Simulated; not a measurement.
One cell, run at 10 values of the k-point mesh.
The run: Al$_{3}$Cu (Pm-3m, 4 atoms in the cell), by DFT r2SCAN, scalar-relativistic, plane waves, PAW; cutoff 500 eV, Gaussian smearing of 0.1 eV.
ΔE is the free energy less its value at the densest setting, 18×18×18.
Dashed lines or grey bands mark the tolerance: 1 meV/atom and 0.1 GPa.
On logarithmic panels, open markers lie below the reference value and filled ones above.
Values: 1×1×1, 2×2×2, 4×4×4, 6×6×6, 8×8×8, 10×10×10, 12×12×12, 14×14×14, 16×16×16 and 18×18×18.

> How do the results converge (to 1 meV/atom and 0.1 GPa)?

The free energy is within 1 meV/atom of the densest setting's value from 10×10×10 on. It is off by 1700 meV/atom at 1×1×1, 62 meV/atom at 4×4×4 and 1.9 meV/atom at 8×8×8. The pressure is within 0.1 GPa of the densest setting's value from 8×8×8 on. It is off by 5.6 GPa at 1×1×1, 0.69 GPa at 4×4×4 and 0.26 GPa at 6×6×6. The system is metallic at this level.

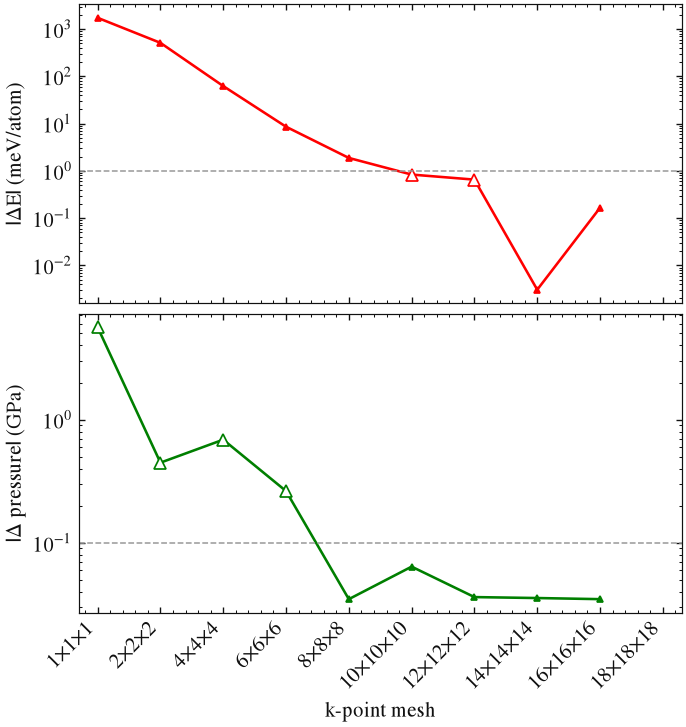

Time and hardware: 10 timed runs behind this (r2SCAN single point; inputs of 4 atoms) took 1.5 to 29 s of wall time each (median 7.6 s), on 2 threads (processor not recorded). The program was a development build.
